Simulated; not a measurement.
**ZrAl3: a failed or faulty run and its cure**

System: ZrAl3 (4 atoms in the cell).
Method of the first run: DFT, PBEsol, plane waves, PAW, no spin polarisation.

The structure derives from a Materials Project entry. The run did not end well. Text and figures count atoms from 1; the logs count them from 0 in places.

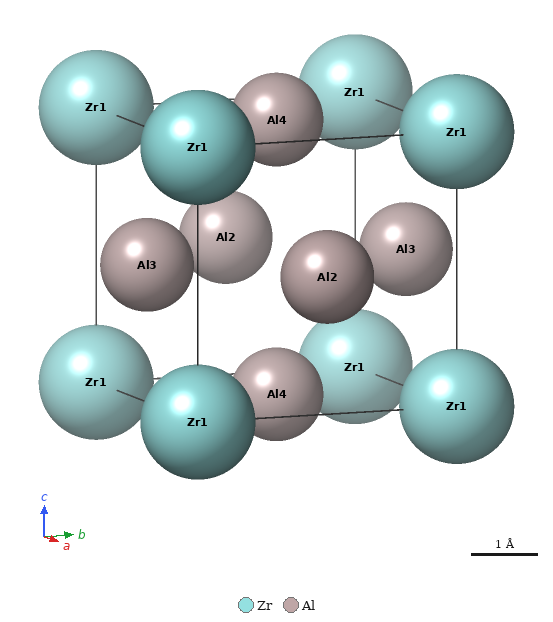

Figure 1. The structure as given in the input (spheres-only view of the cell of the calculation, seen slightly off an axis; atoms are numbered from 1 in the order of the input).

The input, the first run:
```yaml
crystal:
  lattice:
    - [4.2293185591, 0.0, 0.0]
    - [0.0, 4.2293185591, 0.0]
    - [0.0, 0.0, 4.2293185591]
  atoms:
    - { symbol: Zr, position: [0.0, 0.0, 0.0] }
    - { symbol: Al, position: [0.0, 0.5, 0.5] }
    - { symbol: Al, position: [0.5, 0.0, 0.5] }
    - { symbol: Al, position: [0.5, 0.5, 0.0] }
basis:
  ecutwfc: 420
kpoints:
  mp_grid: { grid: [10, 10, 10] }
hamiltonian:
  xc: pbesol
scf:
  occupations: { method: gaussian, width: 0.1 }
  max_iter: 3
output:
  forces: true
  eigenvalues: true
  stress: true
```

Command:
```bash
dft run input.yaml --threads 1 --pin off --max-ram 1331MiB --backend cpu --events-out ev --progress --plain --runs-dir out
```

Hardware: 1 thread of an x86-64 CPU, shared host.

Output, shortened to warnings, some set-up lines, iterations and results (the first run):
```
Error: did not converge after 3 iterations: dr2 = 2.10e-4 (threshold 1.00e-7), under the density mixer `msr1`, which `scf.mixing.algorithm: auto` chose by the deck's other keys (type `scf.mixing.algorithm: msr1` to keep it); raise `scf.max_iter`, which need not help a stalled SCF, or adjust the mixing (`scf.mixing`) or, under a smearing, its width (`scf.occupations.width`, in either direction: …
Basis set: ecut = 420 eV, 1419 PW (Γ), exchange–correlation on 60×60×60 points (8 copies of the dense FFT grid, shifted against one another)
Symmetry: 48 space group operations
k-points: 56 of 1000
Initial density: superposition of atomic densities (neutral atoms: chi_scale 0, normalization atom), corrected by the library's trained network
[...]
SCF iter   1: F=—  HF=-5703.919918 eV  |F-HF|=—  |Δ(HF+E_count)|=         —  Δρ=3.28e-3  dr2=1.90e-2  ethr=1.77e-3  ⟨swp⟩=3.9  Hψ=9513  notcnv=0
SCF iter   2: F=—  HF=-5703.916789 eV  |F-HF|=—  |Δ(HF+E_count)|=   3.13e-3  Δρ=1.69e-3  dr2=2.76e-3  ethr=9.04e-5  ⟨swp⟩=3.1  Hψ=4843  notcnv=0
SCF iter   3: F=—  HF=-5703.916497 eV  |F-HF|=—  |Δ(HF+E_count)|=   2.91e-4  Δρ=5.60e-4  dr2=2.10e-4  ethr=1.31e-5  ⟨swp⟩=3.0  Hψ=4432  notcnv=0
Error: did not converge after 3 iterations: dr2 = 2.10e-4 (threshold 1.00e-7), under the density mixer `msr1`, which `scf.mixing.algorithm: auto` chose by the deck's other keys (type `scf.mixing.algorithm: msr1` to keep it); raise `scf.max_iter`, which need not help a stalled SCF, or adjust the …
```

Question: What should be changed in this input?

Answer: A setting was made wrong on purpose: too few SCF iterations. The cap is below what the field needs. The run did not converge: “did not converge after 3 iterations: dr2 = 2.10e-4 (threshold 1.00e-7), under the density mixer `msr1`, which `scf.mixing.algorithm: auto` chose by the deck's other keys (type `scf.mixing.algorithm: msr1` to keep it) …” Its last values aren't those of a finished run. Likely cause: The residual was still falling when the limit of 3 iterations cut the run off.

A run of the same system that converges differs from this input as follows (lines with − go, lines with + come):
```diff
-  max_iter: 3
```

Output, shortened to warnings, some set-up lines, iterations and results (the second run):
```
Basis set: ecut = 420 eV, 1419 PW (Γ), exchange–correlation on 60×60×60 points (8 copies of the dense FFT grid, shifted against one another)
Symmetry: 48 space group operations
k-points: 56 of 1000
Initial density: superposition of atomic densities (neutral atoms: chi_scale 0, normalization atom), corrected by the library's trained network
[...]
SCF iter   1: F=—  HF=-5703.920159 eV  |F-HF|=—  |Δ(HF+E_count)|=         —  Δρ=3.30e-3  dr2=1.92e-2  ethr=1.77e-3  ⟨swp⟩=5.7  Hψ=4884  notcnv=0
SCF iter   2: F=—  HF=-5703.916779 eV  |F-HF|=—  |Δ(HF+E_count)|=   3.38e-3  Δρ=1.68e-3  dr2=2.71e-3  ethr=9.16e-5  ⟨swp⟩=1.0  Hψ=1288  notcnv=0
SCF iter   3: F=—  HF=-5703.916440 eV  |F-HF|=—  |Δ(HF+E_count)|=   3.39e-4  Δρ=5.73e-4  dr2=2.15e-4  ethr=1.29e-5  ⟨swp⟩=2.1  Hψ=1012  notcnv=0
SCF iter   4: F=—  HF=-5703.916418 eV  |F-HF|=—  |Δ(HF+E_count)|=   2.28e-5  Δρ=6.37e-5  dr2=2.34e-6  ethr=1.02e-6  ⟨swp⟩=2.3  Hψ=1433  notcnv=0
SCF iter   5: F=—  HF=-5703.916476 eV  |F-HF|=—  |Δ(HF+E_count)|=   5.84e-5  Δρ=1.23e-5  dr2=1.58e-7  ethr=1.12e-8  ⟨swp⟩=1.3  Hψ=938  notcnv=0
SCF iter   6: F=-5703.916476 eV  HF=-5703.916476 eV  |F-HF|=7.50e-10  |Δ(HF+E_count)|=   3.86e-8  Δρ=1.95e-6  dr2=2.88e-9  ethr=4.76e-10  ⟨swp⟩=5.1  Hψ=3338  notcnv=0
SCF 1 converged in 6 iterations: F = -5703.916476 eV  dr2 = 2.88e-9
SCF converged after 6 iterations
Free energy (F): -5703.916476 eV
Harris-Foulkes:  -5703.916476 eV  (|F-HF|=7.50e-10)
Internal energy: -5703.906546 eV  (E = F + TS)
E sigma→0 (E₀):  -5703.911511 eV
Entropy (-TS):   -0.009930 eV (-2.482 meV/atom)
Fermi energy:    9.543763 eV
--- Per-component energies (eV) ---
  E_band       = -110.394947
  E_kinetic    = 397.667649
  E_local      = -906.178061  (includes V_loc(G=0)·N_el)
  E_nonlocal   = 112.345477
  E_hartree    = 326.961495
  E_xc         = -277.018321
  E_vxc        = -275.762904  (∫ρ·V_xc dr)
  E_paw        = -4264.211978  (= ΣΔE_a)
  E_vpaw       = -92.390028  (= ΣTr[D̂ρ^β])
  E_aug_tail   = 0.000017  (compensation charges beyond the density's cutoff)
  E_ewald      = -1093.695962
  E_core_change = 0.223138  (= ΣΔE_core)
  E_smearing   = -0.009930  (= −TS)
  E_closure    = 0.000000  (closes the sum)
  Σ components = -5703.916476   (vs F -5703.916476, Δ=0.00e0)
--- Forces (eV/Å), atoms counted from 1 ---
  atom   1  Zr    -0.00000000     0.00000000    -0.00000000
  atom   2  Al     0.00000000     0.00000000    -0.00000000
  atom   3  Al    -0.00000000    -0.00000000    -0.00000000
  atom   4  Al    -0.00000000     0.00000000     0.00000000
  max |Σ_I F_I| component: 1.89e-31 eV/Å
--- Stress (GPa, compression-positive) ---
       -9.838225      -0.000000       0.000000
       -0.000000      -9.838225       0.000000
       -0.000000       0.000000      -9.838225
  P = ⅓ Tr σ = -9.8382 GPa (-98.382 kbar)
```

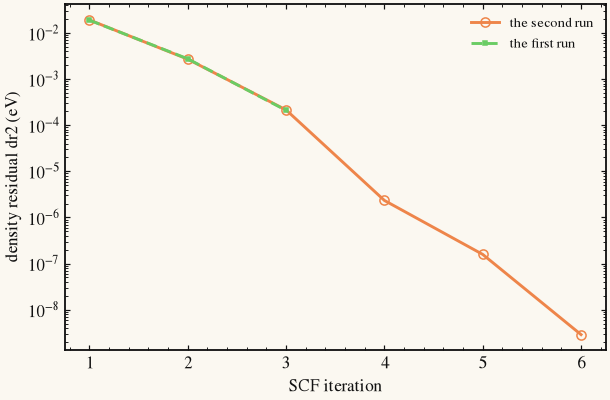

Figure 2. Convergence of the two runs: density residual dr2 against the SCF iteration. The second run takes 6 iterations in all, and the first run stops after 3.

The two runs side by side:

| quantity | the first run | the second run |
| --- | --- | --- |
| outcome | not converged | converged |
| free energy per atom (eV) | – | −1425.9791 |
| gap on the mesh (eV) | – | 0.00 |
| pressure (GPa) | – | −9.84 |
| volume per atom (Å³) | – | 18.91 |
| largest force (eV/Å) | – | 0.000 |
| SCF iterations | – | 6 |
| irreducible k-points | – | 56 |
| plane waves at Γ | – | 1419 |
| wall time (shared host) | 6.8 s | 7.8 s |

Notes on the second run: The cell is under a tension of 9.8 GPa at this level, so it is not at its volume of zero pressure.
